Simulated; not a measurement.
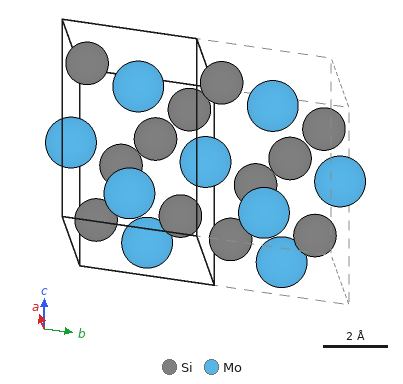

Crystal structure, spheres-only style, seen from a general direction. One conventional unit cell is drawn solid; the view covers 1×2×1 cells.

Its composition is Si2Mo. The structure has P6_222 (No. 180) symmetry and a primitive hexagonal lattice. In the cell are 6 Si, 3 Mo, which makes 3 formula units.

Provenance: a structure listed in the Materials Project. Earlier steps of the study, as a rule a relaxation of our own, may have changed the cell and positions, so they can lie some per cent off the listed ones. A calculation with the program used it as input.

Cost: the r2SCAN single point behind this took 40 s (wall time) on 2 threads of Intel Xeon Platinum 8259CL (Skylake/Cascade Lake). Shared host; development build.
